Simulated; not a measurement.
## Run report: Hf16HO32, geometry relaxation (part 1 of 3)

Hf16HO32 (defect cell, 49 atoms in the cell), computed with DFT PBE, scalar-relativistic, plane waves, PAW, spin-polarised.

The structure derives from a Materials Project entry. The run did not end well.

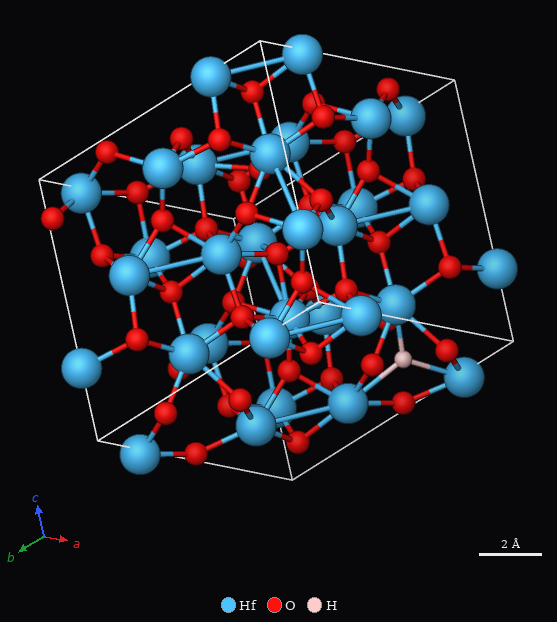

Fig. 1: The starting structure (ball-and-stick view of the cell of the calculation, seen at an oblique angle). An atom can appear more than once, as a periodic image.

The input
```yaml
crystal:
  lattice:
    - [-5.080319, 5.164867, 4.890884]
    - [5.080319, -5.164867, 4.890884]
    - [5.080319, 5.164867, -4.890884]
  atoms:
    - { symbol: Hf, position: [0.004866, 0.002671, 0.279604] }
    - { symbol: Hf, position: [0.504866, 0.502671, 0.279604] }
    - { symbol: Hf, position: [0.5029359108, 0.0002268561, 0.7780096637] }
    - { symbol: Hf, position: [0.004866, 0.502671, 0.779604] }
    - { symbol: Hf, position: [0.745134, 0.024739, 0.497805] }
    - { symbol: Hf, position: [0.245134, 0.524739, 0.497805] }
    - { symbol: Hf, position: [0.245134, 0.024739, 0.997805] }
    - { symbol: Hf, position: [0.7437142908, 0.5225029665, 1.0010469773] }
    - { symbol: Hf, position: [0.7234430089, 0.230912622, 0.220667881] }
    - { symbol: Hf, position: [0.223066, 0.725261, 0.220396] }
    - { symbol: Hf, position: [0.223066, 0.225261, 0.720396] }
    - { symbol: Hf, position: [0.723066, 0.725261, 0.720396] }
    - { symbol: Hf, position: [0.0206628578, 0.2423212296, -0.0059932388] }
    - { symbol: Hf, position: [0.526934, 0.747329, 0.002195] }
    - { symbol: Hf, position: [0.526934, 0.247329, 0.502195] }
    - { symbol: Hf, position: [0.026934, 0.747329, 0.502195] }
    - { symbol: O, position: [0.9635398003, 0.464011908, 0.0052415553], spin: 0.5 }
    - { symbol: O, position: [0.462188, 0.962188, 0.0] }
    - { symbol: O, position: [0.462188, 0.462188, 0.5] }
    - { symbol: O, position: [0.962188, 0.962188, 0.5] }
    - { symbol: O, position: [0.287812, 0.287812, 0.0] }
    - { symbol: O, position: [0.787812, 0.787812, 0.0] }
    - { symbol: O, position: [0.787812, 0.287812, 0.5] }
    - { symbol: O, position: [0.287812, 0.787812, 0.5] }
    - { symbol: O, position: [0.755473, 0.005473, 0.25] }
    - { symbol: O, position: [0.2539244589, 0.5042339854, 0.2484823924] }
    - { symbol: O, position: [0.255473, 0.005473, 0.75] }
    - { symbol: O, position: [0.755473, 0.505473, 0.75] }
    - { symbol: O, position: [0.494527, 0.244527, 0.25] }
    - { symbol: O, position: [0.9893200066, 0.745641499, 0.250683389] }
    - { symbol: O, position: [0.994527, 0.244527, 0.75] }
    - { symbol: O, position: [0.494527, 0.744527, 0.75] }
    - { symbol: O, position: [0.279557, 0.104325, 0.488417] }
    - { symbol: O, position: [0.779557, 0.604325, 0.488417] }
    - { symbol: O, position: [0.7791874537, 0.1090124202, 0.9893617071], spin: 0.5 }
    - { symbol: O, position: [0.279557, 0.604325, 0.988417] }
    - { symbol: O, position: [0.9644841314, 0.4519493503, 0.3184529311], spin: 0.5 }
    - { symbol: O, position: [0.470443, 0.95886, 0.324768] }
    - { symbol: O, position: [0.470443, 0.45886, 0.824768] }
    - { symbol: O, position: [0.970443, 0.95886, 0.824768] }
    - { symbol: O, position: [0.6166309016, 0.2971980576, 0.0100291104], spin: 0.5 }
    - { symbol: O, position: [0.115908, 0.79114, 0.011583] }
    - { symbol: O, position: [0.115908, 0.29114, 0.511583] }
    - { symbol: O, position: [0.615908, 0.79114, 0.511583] }
    - { symbol: O, position: [0.134092, 0.145675, 0.175232] }
    - { symbol: O, position: [0.634092, 0.645675, 0.175232] }
    - { symbol: O, position: [0.6315287914, 0.15167309, 0.6772111983] }
    - { symbol: O, position: [0.134092, 0.645675, 0.675232] }
    - { symbol: H, position: [0.8286978984, 0.3266130861, 0.079117588], spin: 0.5 }
magnetization:
  spin_polarized: true
basis:
  ecutwfc: 420
  fft_grid_basis: typed
kpoints:
  mp_grid: { grid: [2, 2, 2] }
hamiltonian:
  xc: pbe
  pseudopotentials: { kind: paw }
scf:
  occupations: { method: gaussian, width: 0.05 }
output:
  forces: true
  stress: false
  eigenvalues: false
  bader: false
  write_density: false
  volumetric_format: npy
  populations: true
relax:
  adjacent_minimum: "off"
  max_steps: 30
  f_tol: 0.05
```

Machine: 4 threads of Arm Neoverse V1, 24 GiB of memory available, shared host.

Launched with:
```bash
dft run input.yaml --threads 4 --pin off --max-ram 10240MiB --backend cpu --events-out ev --progress --plain --runs-dir out
```

The program's output
```
settings of this run that can trade accuracy for cost: output.eigenvalues: false. Do not mix this run's numbers with those of runs without the same settings; the input reference describes each key
Engine: dft, aarch64-unknown-linux-gnu
Pseudopotentials: kind: paw
Pseudopotential: Hf, paw, valence charge 26, recommended cutoff 420 eV (normal), Hf.paw
Pseudopotential: O, paw, valence charge 6, recommended cutoff 420 eV (normal), O.paw
Pseudopotential: H, paw, valence charge 1, recommended cutoff 420 eV (normal), H.paw
Functional definition: PBE
  parameter kappa = 0.804
  parameter beta = 0.06672455060314922
  exchange = pbe_x(kappa = kappa, mu = beta*pi^2/3)
  correlation = pbe_c(beta = beta)
Crystal: 49 atoms, lattice volume = 513.331 Å³
Basis set: ecut = 420 eV, 10089 PW (Γ), exchange–correlation on 120×120×120 points (8 copies of the dense FFT grid, shifted against one another)
Bands: 367, of which v1, the nominal top of the filled ones, is band 305 counted from 1 (304 counted from 0)
Symmetry: 1 space group operations
Space group: P1 (ITA 1), of the structure as read, at distance tolerance 8.0e-5 Å
Magnetic group: BNS 1.1 (UNI 1), of the structure as read, at distance tolerance 8.0e-5 Å
k-points: 8
Non-local potential: Hf, projectors of the file, l = 0: 3, l = 1: 2, l = 2: 2, l = 3: 3
Non-local potential: O, projectors of the file, l = 0: 2, l = 1: 2, l = 2: 1
Non-local potential: H, projectors of the file, l = 0: 2, l = 1: 1
PAW form: soft (Blöchl's): semilocal exchange-correlation on the pseudo side does not see the compensation charge
PAW one-centre angular grid: Hf, 590 points (default); XC on 64 Gauss nodes
PAW one-centre angular grid: O, 110 points (default); XC on 64 Gauss nodes
PAW one-centre angular grid: H, 110 points (default); XC on 64 Gauss nodes
Initial density: superposition of atomic densities (chi_scale 0.1, normalization cell, long waves kept (reshape's long-wave potential 0.02 eV rms))
Starting moments: Σ|m| = 2.5 μB on 5 of 49 sites
Initial wavefunctions: pseudopotential atomic-orbital guess
Functional: x = pbe(κ = 0.804, μ = 0.2195149727645171), c = pbe(β = 0.06672455060314922)
SCF iter   1: F=—  HF=-269797.985972 eV  |F-HF|=—  |Δ(HF+E_count)|=         —  Δρ=5.11e-2 (↑5.11e-2 ↓4.44e-2)  dr2=4.04e1  dr2_m=6.40e-1  M=0.379 μB ∫|m|=0.694 μB  β_m=0.30  ethr=3.10e-3  ⟨swp⟩=5.1  Hψ=17471  notcnv=0  defer=243
Mixer restart at iter 1: flushing history
preconditioner: auto → Kerker (q_TF=auto, 2.807 Å⁻¹)  [metal: Δε(μ)=0.023 eV  Ē_g=18.958 eV  σ=0.050 eV  W_gap=0.26  n_scr=192 (ndim 8)  ℏωp=39.4 eV  f_vac=0.000  D(μ)=13.79/eV (n_scr^D=86)]
spin=Collinear: Kerker preconditioning applied to the charge; magnetization (m = ρ↑ − ρ↓) channel mixes plain (no charge-response kernel on spin).
SCF iter   2: F=—  HF=-269792.052981 eV  |F-HF|=—  |Δ(HF+E_count)|=    5.93e0  Δρ=3.32e-2 (↑3.32e-2 ↓3.06e-2)  dr2=1.87e1  dr2_m=3.46e-1  M=0.437 μB ∫|m|=0.644 μB  β_m=0.53  ethr=3.10e-3  ⟨swp⟩=3.0  Hψ=10957  notcnv=0  defer=871
SCF iter   3: F=—  HF=-269792.503086 eV  |F-HF|=—  |Δ(HF+E_count)|=   4.50e-1  Δρ=1.36e-2 (↑1.25e-2 ↓1.36e-2)  dr2=3.94e0  dr2_m=2.66e-2  M=0.715 μB ∫|m|=0.805 μB  β_m=0.59  ethr=3.07e-3  ⟨swp⟩=2.4  Hψ=8719  notcnv=0  defer=871
SCF iter   4: F=—  HF=-269793.211318 eV  |F-HF|=—  |Δ(HF+E_count)|=   7.08e-1  Δρ=7.04e-3 (↑7.04e-3 ↓5.39e-3)  dr2=9.01e-1  dr2_m=3.00e-2  M=0.965 μB ∫|m|=0.990 μB  β_m=0.72  ethr=6.47e-4  ⟨swp⟩=2.2  Hψ=11484  notcnv=0  defer=879
SCF iter   5: F=—  HF=-269793.275009 eV  |F-HF|=—  |Δ(HF+E_count)|=   6.37e-2  Δρ=2.50e-3 (↑2.44e-3 ↓2.50e-3)  dr2=2.37e-1  dr2_m=6.21e-4  M=0.947 μB ∫|m|=0.983 μB  β_m=0.84  ethr=1.48e-4  ⟨swp⟩=2.3  Hψ=9627  notcnv=0  defer=892
SCF iter   6: F=—  HF=-269793.264316 eV  |F-HF|=—  |Δ(HF+E_count)|=         —  Δρ=2.22e-3 (↑2.22e-3 ↓1.26e-3)  dr2=4.85e-2  dr2_m=5.15e-3  M=0.858 μB ∫|m|=0.899 μB  β_m=0.84  ethr=3.89e-5  ⟨swp⟩=2.0  Hψ=10593  notcnv=0  defer=892
Mixer restart at iter 6: flushing history
SCF iter   7: F=—  HF=-269793.267818 eV  |F-HF|=—  |Δ(HF+E_count)|=   3.50e-3  Δρ=9.53e-4 (↑9.53e-4 ↓7.82e-4)  dr2=1.87e-2  dr2_m=4.29e-4  M=0.854 μB ∫|m|=0.890 μB  β_m=0.78  ethr=7.96e-6  ⟨swp⟩=2.0  Hψ=10793  notcnv=0  defer=892
SCF iter   8: F=—  HF=-269793.264081 eV  |F-HF|=—  |Δ(HF+E_count)|=   3.74e-3  Δρ=4.01e-4 (↑4.01e-4 ↓3.84e-4)  dr2=7.82e-3  dr2_m=3.96e-5  M=0.865 μB ∫|m|=0.900 μB  β_m=0.76  ethr=3.06e-6  ⟨swp⟩=2.0  Hψ=10746  notcnv=0  defer=892
SCF iter   9: F=—  HF=-269793.262557 eV  |F-HF|=—  |Δ(HF+E_count)|=   1.52e-3  Δρ=3.90e-4 (↑3.90e-4 ↓3.75e-4)  dr2=4.81e-3  dr2_m=1.91e-5  M=0.864 μB ∫|m|=0.899 μB  β_m=0.73  ethr=1.28e-6  ⟨swp⟩=2.0  Hψ=9264  notcnv=0  defer=892
SCF iter  10: F=—  HF=-269793.262012 eV  |F-HF|=—  |Δ(HF+E_count)|=   5.46e-4  Δρ=1.42e-4 (↑1.42e-4 ↓1.35e-4)  dr2=1.11e-3  dr2_m=2.09e-6  M=0.869 μB ∫|m|=0.903 μB  β_m=0.86  ethr=7.89e-7  ⟨swp⟩=2.0  Hψ=9414  notcnv=0  defer=892
SCF iter  11: F=—  HF=-269793.261855 eV  |F-HF|=—  |Δ(HF+E_count)|=   1.56e-4  Δρ=6.07e-5 (↑6.07e-5 ↓4.73e-5)  dr2=1.24e-4  dr2_m=2.92e-6  M=0.868 μB ∫|m|=0.903 μB  β_m=0.93  ethr=1.82e-7  ⟨swp⟩=2.0  Hψ=9423  notcnv=0  defer=892
SCF iter  12: F=—  HF=-269793.261844 eV  |F-HF|=—  |Δ(HF+E_count)|=   1.12e-5  Δρ=3.75e-5 (↑3.75e-5 ↓3.47e-5)  dr2=2.33e-5  dr2_m=2.81e-7  M=0.867 μB ∫|m|=0.902 μB  β_m=0.81  ethr=2.03e-8  ⟨swp⟩=2.0  Hψ=9461  notcnv=0  defer=892
SCF iter  13: F=-269793.261834 eV  HF=-269793.261838 eV  |F-HF|=4.58e-6  |Δ(HF+E_count)|=   5.49e-6  Δρ=1.18e-5 (↑1.18e-5 ↓1.15e-5)  dr2=6.37e-6  dr2_m=9.88e-9  M=0.866 μB ∫|m|=0.901 μB  ethr=3.83e-9  ⟨swp⟩=1.7  Hψ=17290  notcnv=0
SCF 1 converged in 13 iterations: F = -269793.261834 eV  dr2 = 6.37e-6
  greatest PAW one-centre occupation: 0.999 electrons in one spin orbital (limit 2), on the Hf atom at site 14 (counted from 0), in its partial waves of l = 0
relax step   1: F+E_penalty+E_count = -269793.26183387 eV  Δ(F+E_penalty+E_count) = +0.000e0 eV  max|allowed force component| = 2.664e0 eV/Å  Δτ_max = 0.0000 Å  (13 SCF iters, dr2 threshold 6.25e-5 eV, accepted)
Initial density: handed on by an earlier stage of this run
Starting moments: Σ|m| = 2.5 μB on 5 of 49 sites; this step starts from the density that it was given
Initial wavefunctions: those handed on with the density
iter 1 solved again at ethr=5.79e-5 eV; its pass at ethr=3.10e-3 eV (dr2=3.53e-1 eV) is discarded
SCF iter   1: F=—  HF=-269793.846408 eV  |F-HF|=—  |Δ(HF+E_count)|=         —  Δρ=6.62e-3 (↑6.62e-3 ↓5.59e-3)  dr2=3.51e-1  dr2_m=3.95e-2  M=1.000 μB ∫|m|=1.045 μB  β_m=0.30  ethr=5.79e-5  ⟨swp⟩=1.2  Hψ=16273  notcnv=0  defer=876
preconditioner: auto → Resta (q_TF=auto, 2.807 Å⁻¹)  ε∞=5.7  [insulator: Δε(μ)=0.203 eV  Ē_g=18.200 eV  σ=0.050 eV  W_gap=1.00  n_scr=192 (ndim 8)  ℏωp=39.4 eV  f_vac=0.013  D(μ)=0.06/eV (n_scr^D=0)  ε∞_Penn≈5.7]
spin=Collinear: Resta preconditioning applied to the charge; magnetization (m = ρ↑ − ρ↓) channel mixes plain (no charge-response kernel on spin).
SCF iter   2: F=—  HF=-269793.811236 eV  |F-HF|=—  |Δ(HF+E_count)|=   3.52e-2  Δρ=4.62e-3 (↑4.62e-3 ↓3.95e-3)  dr2=1.64e-1  dr2_m=2.00e-2  M=0.999 μB ∫|m|=1.043 μB  β_m=0.61  ethr=5.76e-5  ⟨swp⟩=2.0  Hψ=6278  notcnv=0  defer=882
SCF iter   3: F=—  HF=-269793.793012 eV  |F-HF|=—  |Δ(HF+E_count)|=   1.82e-2  Δρ=7.58e-4 (↑7.58e-4 ↓6.82e-4)  dr2=6.06e-3  dr2_m=3.31e-4  M=0.977 μB ∫|m|=1.021 μB  β_m=0.63  ethr=2.69e-5  ⟨swp⟩=2.0  Hψ=10458  notcnv=0  defer=882
SCF iter   4: F=—  HF=-269793.793449 eV  |F-HF|=—  |Δ(HF+E_count)|=   4.37e-4  Δρ=3.08e-4 (↑3.08e-4 ↓2.68e-4)  dr2=1.07e-3  dr2_m=5.09e-5  M=0.978 μB ∫|m|=1.022 μB  β_m=0.74  ethr=9.96e-7  ⟨swp⟩=2.0  Hψ=9721  notcnv=0  defer=882
SCF iter   5: F=—  HF=-269793.793704 eV  |F-HF|=—  |Δ(HF+E_count)|=   2.55e-4  Δρ=9.82e-5 (↑9.72e-5 ↓9.82e-5)  dr2=1.86e-4  dr2_m=2.30e-6  M=0.979 μB ∫|m|=1.022 μB  β_m=0.67  ethr=1.76e-7  ⟨swp⟩=2.0  Hψ=9410  notcnv=0  defer=882
SCF iter   6: F=-269793.793690 eV  HF=-269793.793693 eV  |F-HF|=3.06e-6  |Δ(HF+E_count)|=   1.11e-5  Δρ=4.22e-5 (↑3.64e-5 ↓4.22e-5)  dr2=3.12e-5  dr2_m=4.07e-7  M=0.978 μB ∫|m|=1.021 μB  ethr=1.64e-8  ⟨swp⟩=2.1  Hψ=19151  notcnv=0
SCF 2 converged in 6 iterations: F = -269793.793690 eV  dr2 = 3.12e-5
  greatest PAW one-centre occupation: 0.999 electrons in one spin orbital (limit 2), on the Hf atom at site 1 (counted from 0), in its partial waves of l = 0
relax step   2: F+E_penalty+E_count = -269793.79368973 eV  Δ(F+E_penalty+E_count) = -5.319e-1 eV  max|allowed force component| = 8.920e-1 eV/Å  Δτ_max = 0.1416 Å  (6 SCF iters, dr2 threshold 1.00e-4 eV, accepted)
[... from here on the SCF iterations and repeated set-up lines of each step are left out, up to the last step ...]
SCF 3 converged in 7 iterations: F = -269794.155523 eV  dr2 = 2.02e-6
relax step   3: F+E_penalty+E_count = -269794.15552329 eV  Δ(F+E_penalty+E_count) = -3.618e-1 eV  max|allowed force component| = 5.406e-1 eV/Å  Δτ_max = 0.2000 Å  (7 SCF iters, dr2 threshold 4.97e-5 eV, accepted)
SCF 4 converged in 7 iterations: F = -269794.379436 eV  dr2 = 2.81e-6
relax step   4: F+E_penalty+E_count = -269794.37943631 eV  Δ(F+E_penalty+E_count) = -2.239e-1 eV  max|allowed force component| = 5.793e-1 eV/Å  Δτ_max = 0.1951 Å  (7 SCF iters, dr2 threshold 3.28e-5 eV, accepted)
SCF 5 converged in 6 iterations: F = -269794.547370 eV  dr2 = 6.60e-6
relax step   5: F+E_penalty+E_count = -269794.54737049 eV  Δ(F+E_penalty+E_count) = -1.679e-1 eV  max|allowed force component| = 4.731e-1 eV/Å  Δτ_max = 0.1952 Å  (6 SCF iters, dr2 threshold 1.00e-4 eV, accepted)
SCF 6 converged in 6 iterations: F = -269794.723023 eV  dr2 = 6.76e-6
relax step   6: F+E_penalty+E_count = -269794.72302344 eV  Δ(F+E_penalty+E_count) = -1.757e-1 eV  max|allowed force component| = 4.292e-1 eV/Å  Δτ_max = 0.1963 Å  (6 SCF iters, dr2 threshold 1.00e-4 eV, accepted)
SCF 7 converged in 6 iterations: F = -269794.860978 eV  dr2 = 5.71e-6
relax step   7: F+E_penalty+E_count = -269794.86097776 eV  Δ(F+E_penalty+E_count) = -1.380e-1 eV  max|allowed force component| = 3.119e-1 eV/Å  Δτ_max = 0.1926 Å  (6 SCF iters, dr2 threshold 1.00e-4 eV, accepted)
SCF 8 converged in 6 iterations: F = -269794.946915 eV  dr2 = 5.71e-6
relax step   8: F+E_penalty+E_count = -269794.94691487 eV  Δ(F+E_penalty+E_count) = -8.594e-2 eV  max|allowed force component| = 2.712e-1 eV/Å  Δτ_max = 0.2000 Å  (6 SCF iters, dr2 threshold 5.14e-5 eV, accepted)
SCF 9 converged in 7 iterations: F = -269794.995211 eV  dr2 = 1.57e-6
relax step   9: F+E_penalty+E_count = -269794.99521071 eV  Δ(F+E_penalty+E_count) = -4.830e-2 eV  max|allowed force component| = 2.745e-1 eV/Å  Δτ_max = 0.1954 Å  (7 SCF iters, dr2 threshold 3.88e-5 eV, accepted)
SCF 10 converged in 5 iterations: F = -269795.027460 eV  dr2 = 1.42e-5
relax step  10: F+E_penalty+E_count = -269795.02746046 eV  Δ(F+E_penalty+E_count) = -3.225e-2 eV  max|allowed force component| = 2.151e-1 eV/Å  Δτ_max = 0.0994 Å  (5 SCF iters, dr2 threshold 5.70e-5 eV, accepted)
SCF 11 converged in 7 iterations: F = -269795.114667 eV  dr2 = 3.93e-6
relax step  11: F+E_penalty+E_count = -269795.11466688 eV  Δ(F+E_penalty+E_count) = -8.721e-2 eV  max|allowed force component| = 2.036e-1 eV/Å  Δτ_max = 0.2000 Å  (7 SCF iters, dr2 threshold 2.84e-5 eV, accepted)
SCF 12 converged in 7 iterations: F = -269795.145186 eV  dr2 = 4.09e-6
relax step  12: F+E_penalty+E_count = -269795.14518619 eV  Δ(F+E_penalty+E_count) = -3.052e-2 eV  max|allowed force component| = 3.840e-1 eV/Å  Δτ_max = 0.1929 Å  (7 SCF iters, dr2 threshold 2.55e-5 eV, accepted)
SCF 13 converged in 6 iterations: F = -269795.243245 eV  dr2 = 2.38e-5
relax step  13: F+E_penalty+E_count = -269795.24324527 eV  Δ(F+E_penalty+E_count) = -9.806e-2 eV  max|allowed force component| = 2.411e-1 eV/Å  Δτ_max = 0.2000 Å  (6 SCF iters, dr2 threshold 1.00e-4 eV, accepted)
SCF 14 converged in 7 iterations: F = -269795.270187 eV  dr2 = 2.09e-6
relax step  14: F+E_penalty+E_count = -269795.27018663 eV  Δ(F+E_penalty+E_count) = -2.694e-2 eV  max|allowed force component| = 4.185e-1 eV/Å  Δτ_max = 0.1959 Å  (7 SCF iters, dr2 threshold 2.29e-5 eV, accepted)
SCF 15 converged in 6 iterations: F = -269795.273555 eV  dr2 = 1.91e-5
```

Run time: the run behind this (49 atoms in its input) lasted 47 min of wall time on 4 threads of Arm Neoverse V1. The machine was shared, and the program was a development build.
